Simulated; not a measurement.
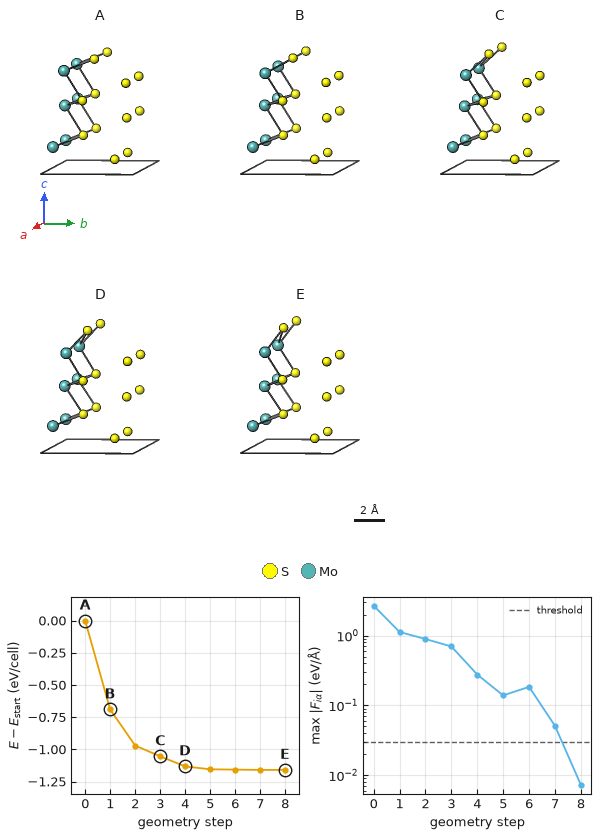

Frames of a constrained relaxation of a slab of composition MoS$_{2}$ (cut from the R-3m phase), marked on the history of the run. Style: ball-and-stick. Shown: the 2 × 1 repeat of the cell, outlined in the plane, without the vacuum, slightly off an axis.

Case: clean slab, lower half held. The slab is the (1 0 1) face of MoS2. 4 atoms are held fixed.

Level of theory: DFT PBEsol, scalar-relativistic, plane waves, PAW. Set-up: plane-wave cutoff 420 eV; k-point mesh 10 × 5 × 1; occupations gaussian; smearing width 0.1 eV; no spin polarisation; dipole correction; atoms relaxed in a fixed cell; force threshold 0.03 eV/Å; at most 70 steps.

Q: What happens along the run?

A: An S atom moves most: 1.03 Å at 49° to the normal (+c side). By element the largest moves are S 1.03 Å, Mo 0.18 Å. The cell stays as it was. Among the contacts that change: Mo–S 2.410 → 2.247 Å, Mo–Mo 3.120 → 3.010 Å, Mo–S 2.410 → 2.310 Å, Mo–S 2.410 → 2.510 Å. Bond angles that change, for instance: S–Mo–S 180.0° → 146.6°, S–Mo–S 80.7° → 109.1°, S–Mo–S 99.3° → 87.2°. The energy falls by 1.159 eV per cell of the calculation in 8 geometry steps. The largest force component left free by the constraints goes from 2.7 to 0.0073 eV/Å. From step 0 to 1: a Mo atom moves most (0.19 Å), energy −0.690 eV per cell of the calculation. From step 1 to 3: an S atom moves most (0.39 Å), energy −0.364 eV per cell of the calculation. From step 3 to 4: an S atom moves most (0.20 Å), energy −77.9 meV per cell of the calculation. From step 4 to 8: an S atom moves most (0.34 Å), energy −27.6 meV per cell of the calculation.

```csv
step,"E − E(0), meV/atom","largest force component, eV/Å"
0,0.00,2.6821
1,-76.64,1.1293
2,-107.77,0.8934
3,-117.11,0.6993
4,-125.76,0.2767
5,-128.26,0.1392
6,-128.55,0.1847
7,-128.78,0.0509
8,-128.82,0.0073
```

A run of the PBEsol relaxation behind this (9 atoms in its input) took 3.7 min on 2 threads of Intel Xeon Platinum 8488C (Sapphire Rapids), with a peak memory of 0.92 GiB. The command was `dft run input.yaml --threads 2 --pin off --max-ram 5120MiB --backend cpu --events-out ev --progress --plain --runs-dir out`. The host was shared, and the program was a development build.
